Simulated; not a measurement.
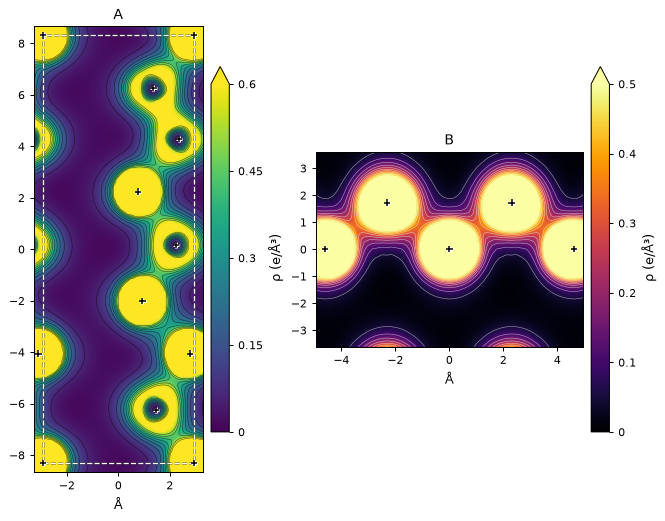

The valence electron density of 2 systems, each on a plane through atoms (crosses mark nuclei in the plane).

Level of theory: DFT PBEsol, scalar-relativistic, plane waves, PAW.

System 1: HgTe, the (010) plane of the conventional cell. Space group Imm2; not relaxed (largest force 0.3 eV/Å).

System 2: InP (interface cell), the (100) plane of the calculation cell. 

```yaml
crystal:
  lattice:
    - [4.15650, 0.00000, 0.00000]
    - [0.00000, 5.87818, 0.00000]
    - [0.00000, 0.00000, 16.61623]
  atoms:
    - { symbol: In, position: [0.00000, 0.03152, 0.99908] }
    - { symbol: P, position: [0.00000, 0.80743, 0.13035] }
    - { symbol: In, position: [0.50000, 0.55977, 0.12007] }
    - { symbol: P, position: [0.50000, 0.29147, 0.99708] }
    - { symbol: In, position: [0.00000, 0.05977, 0.25493] }
    - { symbol: P, position: [0.00000, 0.79147, 0.37792] }
    - { symbol: In, position: [0.50000, 0.53152, 0.37592] }
    - { symbol: P, position: [0.50000, 0.30743, 0.24465] }
    - { symbol: P, position: [0.00000, 0.95853, 0.49708] }
    - { symbol: In, position: [0.00000, 0.69023, 0.62007] }
    - { symbol: P, position: [0.50000, 0.44257, 0.63035] }
    - { symbol: In, position: [0.50000, 0.21848, 0.49908] }
    - { symbol: P, position: [0.00000, 0.94257, 0.74465] }
    - { symbol: In, position: [0.00000, 0.71848, 0.87592] }
    - { symbol: P, position: [0.50000, 0.45853, 0.87792] }
    - { symbol: In, position: [0.50000, 0.19023, 0.75493] }
```

**Match each panel to its system.**

Panel A is system 2, InP: the plane holds In and P. P–P (2.21 Å): ρ at the midpoint is about 0.75 e/Å³. Panel B is system 1, HgTe: the plane holds Hg and Te. Hg–Te (2.88 Å): the density is about 0.34 e/Å³ at the midpoint.

Wall-clock times: PBEsol single point (2 atoms), 54 s on 2 threads of Intel Xeon at 2.7 GHz; PBEsol cell relaxation (16 atoms), 4.9 min on 2 threads of Intel Xeon Platinum 8488C (Sapphire Rapids). Launch command: `dft run input.yaml --threads 2 --pin off --max-ram 5120MiB --backend cpu --events-out ev --progress --plain --runs-dir out`. This isn't a like-for-like benchmark. The hosts were shared with other jobs. The program was a development build.
